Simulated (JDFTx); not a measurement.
# SiTe2 (P-3m1) in JDFTx: reference runs

Aim: a first look at SiTe2 with PBEsol, on the cell as given and on a disturbed one.

All numbers are computed with JDFTx 1.7.0 (patched build); they aren't measurements. Logs are shortened: lines on timing, memory, paths and dates and some standing lists are left out, and cuts for length are marked. The log counts tension as positive stress, the text compression.

## 1. The crystal as given

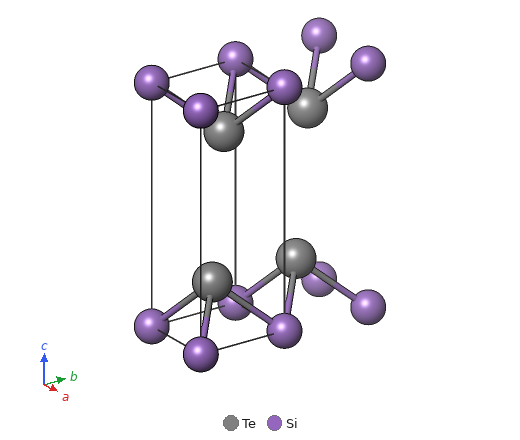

The structure, seen slightly off an axis (tellurium grey, silicon purple).

The cell comes from a database or a generator and needn't be the stable form of this composition.

## 2. Single point, PBEsol

The input, SiTe2.in:

```
lattice \
    7.1818481484    -3.5909240741     0.0000000000 \
    0.0000000000     6.2196629426     0.0000000000 \
    0.0000000000     0.0000000000    13.3775345086
coords-type Lattice
ion Te     0.6666666667     0.3333333333     0.2265916000 1
ion Te     0.3333333333     0.6666666667     0.7734084000 1
ion Si     0.0000000000     0.0000000000     0.0000000000 1

ion-species pseudo/Te.upf
ion-species pseudo/Si.upf
elec-cutoff 40 320
elec-ex-corr gga-PBEsol
kpoint-folding 8 8 4
elec-smearing Fermi 0.0018374661
elec-n-bands 25
electronic-SCF nIterations 100 energyDiffThreshold 1e-09
electronic-minimize nIterations 30 energyDiffThreshold 1e-7
converge-empty-states yes
forces-output-coords Cartesian

dump-name run.$VAR
dump End Ecomponents EigStats BandEigs Kpoints Forces Stress ElecDensity Dtot KEdensity
```

Potentials or basis: PseudoDojo-SR-PBEsol-0.4.1-standard with smoothed tails.

Run with:

```console
$ jdftx -c 1 -i SiTe2.in -o SiTe2.out
```

The log of the run:

```text
*************** JDFTx 1.7.0 (patched build) ***************

Input parsed successfully to the following command list (including defaults):
[... the input with its defaults ...]

---------- Setting up symmetries ----------

Found 24 point-group symmetries of the bravais lattice
Found 12 space-group symmetries with basis
Applied RMS atom displacement 3.38556e-10 bohrs to make symmetries exact.

---------- Initializing the Grid ----------
R =
[      7.18185     -3.59092            0  ]
[            0      6.21966            0  ]
[            0            0      13.3775  ]
unit cell volume = 597.557
G =
[    0.87487   0.505107         -0  ]
[          0    1.01021          0  ]
[          0         -0   0.469682  ]
Minimum fftbox size, Smin = [  60  60  108  ]
Chosen fftbox size, S = [  60  60  108  ]

---------- Initializing tighter grid for wavefunction operations ----------
R =
[      7.18185     -3.59092            0  ]
[            0      6.21966            0  ]
[            0            0      13.3775  ]
unit cell volume = 597.557
G =
[    0.87487   0.505107         -0  ]
[          0    1.01021          0  ]
[          0         -0   0.469682  ]
Minimum fftbox size, Smin = [  44  44  80  ]
Chosen fftbox size, S = [  48  48  80  ]

---------- Exchange Correlation functional ----------
Initalized PBEsol GGA exchange.
Initalized PBEsol GGA correlation.

---------- Setting up pseudopotentials ----------
Width of ionic core gaussian charges (only for fluid interactions / plotting) set to 0

Reading pseudopotential file 'pseudo/Te.upf':
  'Te' pseudopotential, 'PBESOL' functional
  Generated using ONCVPSP code by D. R. Hamann
  16 valence electrons, 3 orbitals, 6 projectors, 1001 radial grid points, with lMax = 2
    4D    l: 2   occupation: 10.0   eigenvalue: -1.528329
    5S    l: 0   occupation:  2.0   eigenvalue: -0.556831
    5P    l: 1   occupation:  4.0   eigenvalue: -0.219319
  Core radius for overlap checks: 2.04 bohrs.

Reading pseudopotential file 'pseudo/Si.upf':
  'Si' pseudopotential, 'PBESOL' functional
  Generated using ONCVPSP code by D. R. Hamann
  4 valence electrons, 2 orbitals, 6 projectors, 1001 radial grid points, with lMax = 2
    3S    l: 0   occupation:  2.0   eigenvalue: -0.395742
    3P    l: 1   occupation:  2.0   eigenvalue: -0.149099
  Core radius for overlap checks: 1.86 bohrs.

Initialized 2 species with 3 total atoms.

Folded 1 k-points by 8x8x4 to 256 k-points.

---------- Setting up k-points, bands, fillings ----------
Reduced to 35 k-points under symmetry.
Computing the number of bands and number of electrons
Calculating initial fillings.
nElectrons:  36.000000   nBands: 25   nStates: 35

----- Setting up reduced wavefunction bases (one per k-point) -----
average nbasis = 7220.332 , ideal nbasis = 7220.431

---------- Setting up ewald sum ----------
Optimum gaussian width for ewald sums = 2.798012 bohr.
Real space sum over 1183 unit cells with max indices [  6  6  3  ]
Reciprocal space sum over 2299 terms with max indices [  5  5  9  ]

---------- Allocating electronic variables ----------
Initializing wave functions:  linear combination of atomic orbitals
Note: number of bands (25) exceeds available atomic orbitals (22)
Te pseudo-atom occupations:   s ( 2 )  p ( 4 )  d ( 10 )
Si pseudo-atom occupations:   s ( 2 )  p ( 2 )
	FillingsUpdate:  mu: +0.304011873  nElectrons: 36.000000
LCAOMinimize: Iter:   0  F: -190.5425052242903803  |grad|_K:  1.577e-03  alpha:  1.000e+00
	FillingsUpdate:  mu: +0.303476729  nElectrons: 36.000000
LCAOMinimize: Iter:   1  F: -190.5508356223242572  |grad|_K:  1.501e-04  alpha:  3.034e-01  linmin: -2.934e-02  cgtest:  1.614e-02
	FillingsUpdate:  mu: +0.304282946  nElectrons: 36.000000
[... 4 lines of inner loops ...]
LCAOMinimize: Iter:   4  F: -190.5510302265656151  |grad|_K:  6.248e-07  alpha:  5.521e-01  linmin: -5.911e-04  cgtest: -6.751e-02
	FillingsUpdate:  mu: +0.304200438  nElectrons: 36.000000
LCAOMinimize: Iter:   5  F: -190.5510302297742271  |grad|_K:  1.964e-07  alpha:  7.503e-01  linmin: -5.658e-04  cgtest: -1.268e-03
LCAOMinimize: Converged (|Delta F|<1.000000e-06 for 2 iters).

-------- Electronic minimization -----------
Will mix electronic density at each iteration.
	FillingsUpdate:  mu: +0.304200438  nElectrons: 36.000000
	FillingsUpdate:  mu: +0.283425705  nElectrons: 36.000000
SCF: Cycle:  0   F: -190.612907359643515   dF: -6.188e-02   |Residual|: 7.916e-02   |deigs|: 1.027e-01
	FillingsUpdate:  mu: +0.284380543  nElectrons: 36.000000
SCF: Cycle:  1   F: -190.653599564265221   dF: -4.069e-02   |Residual|: 3.339e-02   |deigs|: 8.572e-03
	FillingsUpdate:  mu: +0.286517465  nElectrons: 36.000000
SCF: Cycle:  2   F: -190.659506019432030   dF: -5.906e-03   |Residual|: 1.375e-02   |deigs|: 2.760e-03
	FillingsUpdate:  mu: +0.288039220  nElectrons: 36.000000
SCF: Cycle:  3   F: -190.659751739209867   dF: -2.457e-04   |Residual|: 3.199e-03   |deigs|: 1.524e-03
	FillingsUpdate:  mu: +0.288398659  nElectrons: 36.000000
SCF: Cycle:  4   F: -190.659806707419079   dF: -5.497e-05   |Residual|: 1.821e-03   |deigs|: 3.273e-04
	FillingsUpdate:  mu: +0.288641089  nElectrons: 36.000000
SCF: Cycle:  5   F: -190.659809005704602   dF: -2.298e-06   |Residual|: 4.507e-04   |deigs|: 3.945e-04
	FillingsUpdate:  mu: +0.288757628  nElectrons: 36.000000
SCF: Cycle:  6   F: -190.659810347196469   dF: -1.341e-06   |Residual|: 1.980e-04   |deigs|: 1.140e-04
	FillingsUpdate:  mu: +0.288755929  nElectrons: 36.000000
SCF: Cycle:  7   F: -190.659810480380145   dF: -1.332e-07   |Residual|: 4.675e-05   |deigs|: 1.786e-05
	FillingsUpdate:  mu: +0.288755414  nElectrons: 36.000000
SCF: Cycle:  8   F: -190.659810521074718   dF: -4.069e-08   |Residual|: 2.857e-05   |deigs|: 1.820e-05
	FillingsUpdate:  mu: +0.288752702  nElectrons: 36.000000
SCF: Cycle:  9   F: -190.659810536119153   dF: -1.504e-08   |Residual|: 1.123e-05   |deigs|: 1.254e-05
	FillingsUpdate:  mu: +0.288753523  nElectrons: 36.000000
SCF: Cycle: 10   F: -190.659810540665859   dF: -4.547e-09   |Residual|: 4.910e-06   |deigs|: 1.020e-05
	FillingsUpdate:  mu: +0.288753588  nElectrons: 36.000000
SCF: Cycle: 11   F: -190.659810542379375   dF: -1.714e-09   |Residual|: 2.042e-06   |deigs|: 7.634e-06
	FillingsUpdate:  mu: +0.288753528  nElectrons: 36.000000
SCF: Cycle: 12   F: -190.659810543063600   dF: -6.842e-10   |Residual|: 1.290e-06   |deigs|: 6.656e-06
	FillingsUpdate:  mu: +0.288753433  nElectrons: 36.000000
SCF: Cycle: 13   F: -190.659810543318429   dF: -2.548e-10   |Residual|: 3.724e-07   |deigs|: 7.315e-06
SCF: Converged (|Delta E|<1.000000e-09 for 2 iters).

Setting wave functions to eigenvectors of Hamiltonian
Converging empty states (this may take a while): |deigs|: 5.614e-05

# Stress tensor in Cartesian coordinates [Eh/a0^3]:
[  7.11088e-05            0            0  ]
[            0  7.11088e-05            0  ]
[            0            0  1.06457e-06  ]

# Ionic positions in lattice coordinates:
ion Te   0.666666666666667   0.333333333333333   0.226591600000000 1
ion Te   0.333333333333333   0.666666666666667   0.773408400000000 1
ion Si   0.000000000000000  -0.000000000000000   0.000000000000000 1

# Forces in Cartesian coordinates:
force Te   0.000000000000000   0.000000000000000   0.002043927926748 1
force Te  -0.000000000000000  -0.000000000000000  -0.002043927926748 1
force Si   0.000000000000000   0.000000000000000   0.000000000000000 1

# Energy components:
   Eewald =     -115.8008917627884955
       EH =       59.5407943243838744
     Eloc =     -163.7120869916158199
      Enl =      -58.6485474239318023
      Exc =      -50.2987325223011723
 Exc_core =       22.9276067103679431
       KE =      115.3324651653877595
-------------------------------------
     Etot =     -190.6593925004976882
       TS =        0.0004180428207532
-------------------------------------
        F =     -190.6598105433184287

IonicMinimize: Iter:   0  F: -190.659810543318429  |grad|_K:  9.635e-04
IonicMinimize: None of the convergence criteria satisfied after 0 iterations.

#--- Lowdin population analysis ---
# oxidation-state Te +0.084 +0.084
# oxidation-state Si +0.009

Dumping 'run.eigStats' ...
	eMin: -1.056302 at state 15 ( [ +0.000000 +0.500000 +0.000000 ] spin 0 )
	HOMO: +0.288431 at state 11 ( [ +0.000000 +0.375000 +0.000000 ] spin 0 )
	mu  : +0.288753
	LUMO: +0.289115 at state 7 ( [ +0.000000 +0.250000 +0.000000 ] spin 0 )
	eMax: +0.618305 at state 16 ( [ +0.000000 +0.500000 +0.250000 ] spin 0 )
	HOMO-LUMO gap: +0.000684
	Optical gap  : +0.028055 at state 10 ( [ +0.000000 +0.250000 -0.250000 ] spin 0 )
Done!
```

Wall time 4 min (1 thread of AMD EPYC 7R43 (Zen 3), shared host); peak memory 0.37 GiB.

What came out:

```
Free energy            : -5188.1177 eV
Pressure               : -1.4 GPa
Largest force          : 0.105 eV/Å
Band gap on the k mesh : none (metal or under the smearing width)
```

Forces in eV/Å, atoms in the order of the input:
```
Te   0.000  0.000  0.105
Te   0.000  0.000 -0.105
Si   0.000  0.000  0.000
```

Levels at points of the mesh, in eV from the Fermi level:
| k point | band 14 | band 15 | band 16 | band 17 | band 18 | band 19 | band 20 | band 21 | band 22 | band 23 |
| --- | --- | --- | --- | --- | --- | --- | --- | --- | --- | --- |
| (0.00, 0.00, 0.00) | -0.94 | -0.62 | -0.62 | -0.09 | -0.09 | 0.90 | 3.06 | 3.32 | 3.32 | 4.87 |
| (0.00, 0.00, 0.50) | -2.53 | -0.64 | -0.64 | -0.03 | -0.03 | 1.69 | 2.90 | 3.18 | 3.18 | 6.56 |
| (0.00, 0.50, 0.00) | -5.28 | -3.20 | -2.83 | -1.73 | -0.46 | -0.18 | 2.84 | 3.92 | 4.25 | 5.28 |
| (0.00, 0.50, 0.50) | -5.46 | -2.78 | -2.63 | -1.21 | -0.69 | -0.62 | 2.69 | 3.55 | 3.92 | 4.73 |

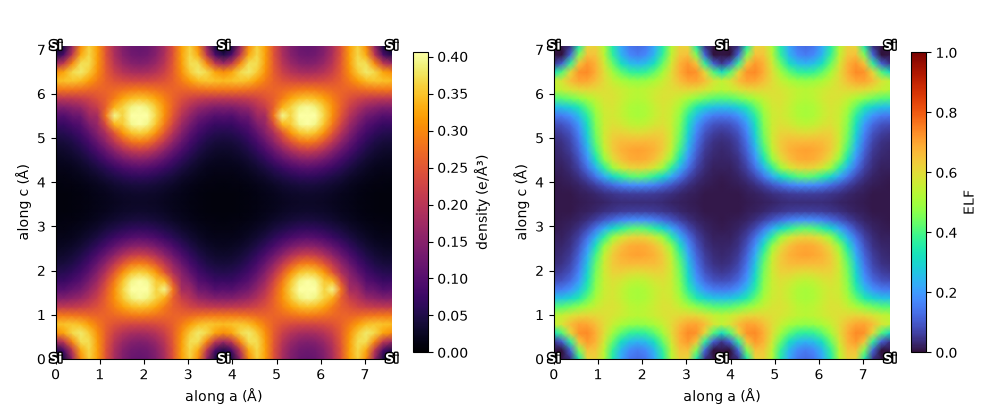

Density (left) and ELF (right) in the ac plane at y = 0.000 (fractional), which holds Si. Only atoms in the plane are labelled. Both are smooth pseudo-fields of the valence electrons: close to the nuclei they are not physical.

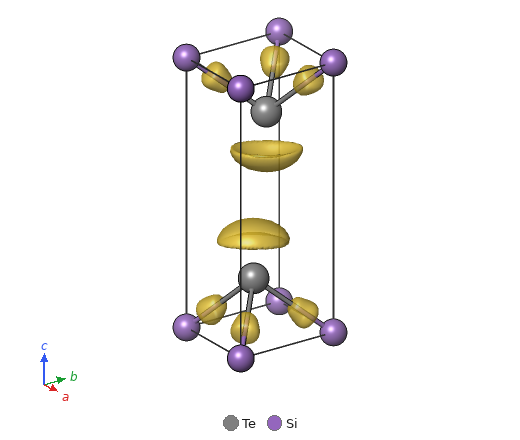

Surface of ELF = 0.74, just under the lower of the main maxima, in one cell; it is cut at the cell's faces.

The highest ELF values outside the cores: 0.82 on the Si–Te line, 0.9 Å from Si; 0.80 beside Te, off the lines to its neighbours, 1.4 Å from Te; 0.49 in the shell around Te, 0.5 Å from Te.

Caveat: this functional lacks dispersion, which binds the layers, so the pressure and a relaxed spacing across them are unreliable.

## 3. Single point, PBEsol (atoms moved at random, drawn with an rms of 0.05 Å)

Changes to SiTe2.in since step 2:

```diff
@@ -5,5 +5,5 @@
 coords-type Lattice
-ion Te     0.6666666667     0.3333333333     0.2265916000 1
-ion Te     0.3333333333     0.6666666667     0.7734084000 1
-ion Si     0.0000000000     0.0000000000     0.0000000000 1
+ion Te     0.6856690000     0.3446050000     0.2295410000 1
+ion Te     0.3173730000     0.6601390000     0.7723520000 1
+ion Si     0.0031700000     0.0046700000    -0.0004470000 1
 
@@ -22,2 +22,2 @@
 dump-name run.$VAR
-dump End Ecomponents EigStats BandEigs Kpoints Forces Stress ElecDensity Dtot KEdensity
+dump End Ecomponents EigStats BandEigs Kpoints Forces Stress
```

Potentials or basis: PseudoDojo-SR-PBEsol-0.4.1-standard with smoothed tails.

Run with:

```console
$ jdftx -c 1 -i SiTe2.in -o SiTe2.out
```

It took 14 min on 1 thread of AMD EPYC 7R43 (Zen 3), shared host; peak memory 1.2 GiB.

Results (log left out):

| Property | Result |
| --- | --- |
| Free energy | -5188.1073 eV |
| Pressure | -1.7 GPa |
| Largest force | 0.202 eV/Å |
| Band gap on the k mesh | none (metal or under the smearing width) |

Forces in eV/Å, atoms in the order of the input:
```
Te  -0.153 -0.077 -0.068
Te   0.165  0.114 -0.020
Si  -0.012 -0.037  0.088
```

Stress tensor (GPa, compression positive):
```
-2.45 -0.39 -0.87
-0.39 -1.99 -0.52
-0.87 -0.52 -0.80
```

Levels at points of the mesh, in eV from the Fermi level:
| k point | band 14 | band 15 | band 16 | band 17 | band 18 | band 19 | band 20 | band 21 | band 22 | band 23 |
| --- | --- | --- | --- | --- | --- | --- | --- | --- | --- | --- |
| (0.00, 0.00, 0.00) | -1.01 | -0.80 | -0.39 | -0.08 | -0.06 | 0.85 | 2.89 | 3.27 | 3.48 | 4.84 |
| (0.00, 0.00, 0.50) | -2.62 | -0.81 | -0.42 | -0.02 | -0.01 | 1.68 | 2.75 | 3.09 | 3.35 | 6.48 |
| (0.00, 0.50, 0.00) | -5.27 | -3.33 | -2.76 | -1.72 | -0.51 | -0.12 | 2.78 | 3.79 | 4.18 | 5.28 |
| (0.00, 0.50, 0.50) | -5.46 | -2.81 | -2.62 | -1.25 | -0.78 | -0.54 | 2.63 | 3.50 | 3.85 | 4.75 |
| (0.50, 0.00, 0.00) | -5.30 | -3.12 | -2.85 | -1.98 | -0.51 | -0.18 | 2.74 | 4.03 | 4.18 | 5.01 |
| (0.50, 0.00, 0.50) | -5.49 | -2.80 | -2.57 | -1.30 | -0.78 | -0.68 | 2.55 | 3.56 | 3.73 | 4.67 |
| (0.50, 0.50, 0.00) | -5.27 | -3.33 | -2.76 | -1.72 | -0.51 | -0.12 | 2.78 | 3.80 | 4.18 | 5.28 |
| (0.50, 0.50, 0.50) | -5.46 | -2.81 | -2.62 | -1.25 | -0.78 | -0.54 | 2.63 | 3.50 | 3.84 | 4.75 |

The run has no spin-orbit coupling, so splittings on Te are missing.
